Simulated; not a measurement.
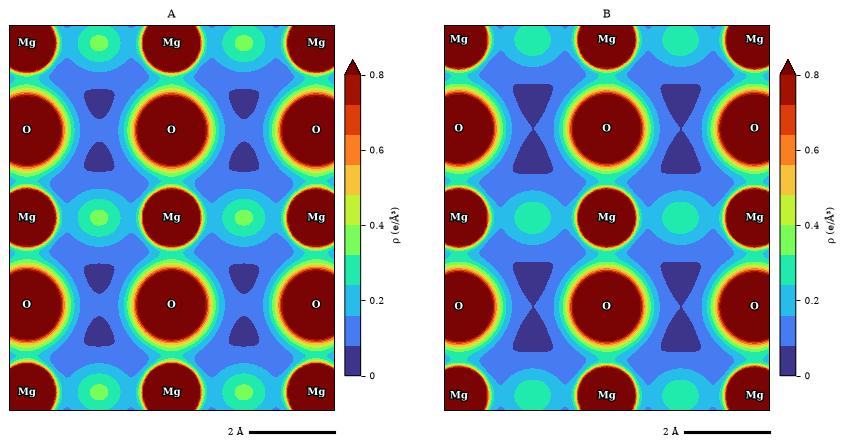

MgO. The valence pseudo-density of two cells that differ in size, on the (100) plane of each (indices in the axes of the calculation cell), at one length scale and on one colour scale: B has 11.4 Å³ an atom and A 10.7.

Method: DFT PBE, scalar-relativistic, plane waves, PAW.

Q: What does the compression do to the bonding and the properties?

A: From the larger cell to the smaller, one Mg–O contact goes from 2.12 to 2.08 Å, and the density at its midpoint from 0.32 to 0.36 e/Å³; the pressure goes from 0.0 to 9 GPa; the Kohn–Sham gap goes from 3.3 eV to 3.6 eV.

Of two timed runs behind this (inputs of 4 atoms), the shorter took 11 s of wall time and the longer 48 s, on one thread of Intel Xeon Platinum 8375C (Ice Lake). The hosts were shared with other jobs. The program was a development build.
